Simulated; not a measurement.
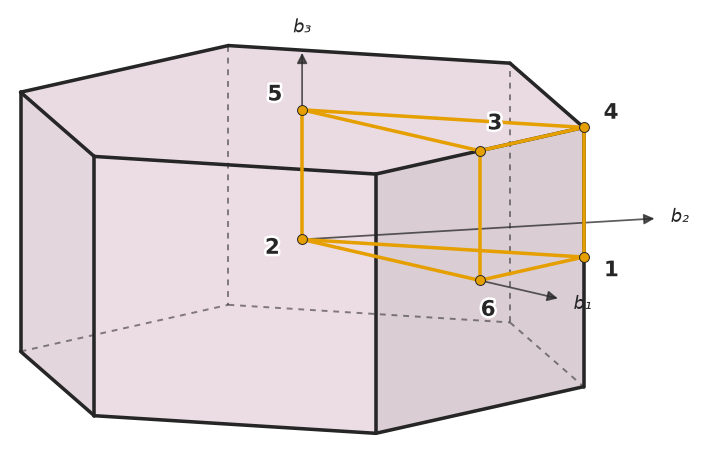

For InSb, the input geometry of an electronic-structure calculation (not necessarily at equilibrium); the starting structure was generated, so it need not be a known form of this composition: the first Brillouin zone of a primitive hexagonal lattice (hP; extended symbol hP2) is drawn with its special points numbered. Symmetry computed with spglib at a tolerance of 0.002 Å; standard conventional cell.

a = 4.681 Å, b = 4.681 Å, c = 7.700 Å, α = 90.00°, β = 90.00°, γ = 120.00°.

Labels and path follow the convention of Hinuma et al. (2017), as computed by seekpath; the arrows show the directions of the reciprocal primitive vectors b₁, b₂, b₃, in which coordinates are given.

Give the label and coordinates of each numbered point.

```
no.  label      coordinates
  1      K    (1/3, 1/3, 0)
  2      Γ        (0, 0, 0)
  3      L    (1/2, 0, 1/2)
  4      H  (1/3, 1/3, 1/2)
  5      A      (0, 0, 1/2)
  6      M      (1/2, 0, 0)
```

Cost: the calculation behind this (4 atoms in its input) needed 2.9 min of wall time on one thread (processor not recorded). The program was a development build.
